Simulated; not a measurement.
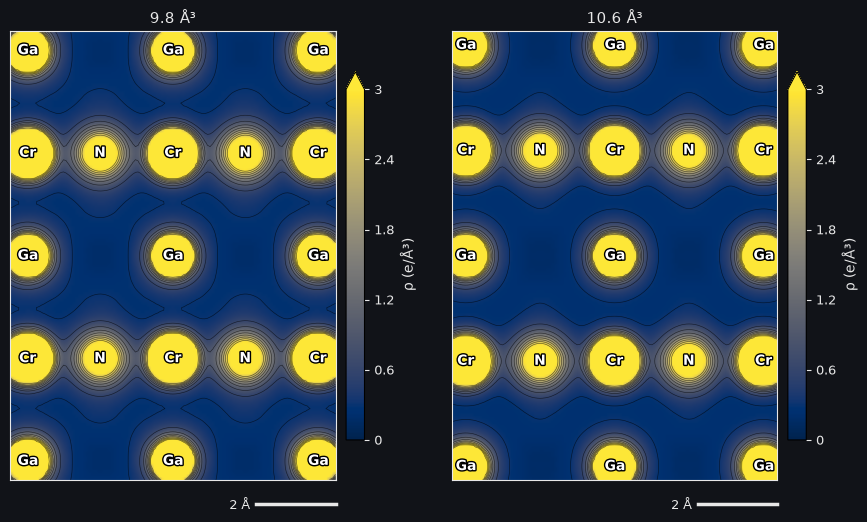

Cr3GaN. The valence pseudo-density of cells scaled evenly to different volumes (given per atom above each panel), on the (011) plane of each (indices in the axes of the cell below), at one length scale and on one colour scale.

A structure from a database of computed crystals, not necessarily the ambient phase; the program warned that a starting moment wasn't kept; spin-polarised, but the moments vanished.

The calculation used Kohn-Sham DFT of a periodic cell, PBEsol, built-in PAW.

Core electrons are frozen (PAW), and the valence fields are smoothed inside the atomic spheres.

The largest cell:

```
CELL_PARAMETERS angstrom
3.75281 0.00000 0.00000
0.00000 3.75281 0.00000
0.00000 0.00000 3.75281
ATOMIC_POSITIONS crystal
Ga 0.00000 0.00000 0.00000
Cr 0.50000 0.50000 0.00000
Cr 0.00000 0.50000 0.50000
Cr 0.50000 0.00000 0.50000
N 0.50000 0.50000 0.50000
```

| volume (Å³/atom) | Cr–N contact in the plane (Å) | ρ at its midpoint (e/Å³) | pressure (GPa) | 
| --- | --- | --- | --- |
| 9.80 | 1.830 | 0.961 | 30.0 | 
| 10.08 | 1.847 | ? | ? | 
| 10.57 | 1.876 | 0.858 | 5.0 | 

Estimate the missing row, and compare with the calculation.

Over the known rows ln ρ falls by 2.46 per Å of Cr–N distance (the line through the two), which gives 0.922 e/Å³ at 1.847 Å; the calculation gives 0.923 e/Å³. For the pressure, a straight line in volume between the neighbouring rows gives 20.9 GPa; the calculation gives 20.0, lower because pressure rises ever faster on compression.

Run times: 3 timed runs behind this (PBEsol cell relaxation; inputs of 5 atoms) took 16 to 18 s of wall time each, on 2 threads of Intel Xeon 6975P-C (Granite Rapids). Launch command: `dft run input.yaml --threads 2 --pin off --max-ram 5632MiB --backend cpu --events-out ev --progress --plain --runs-dir out`. The hosts were shared, so the times are rough. The program was a development build.
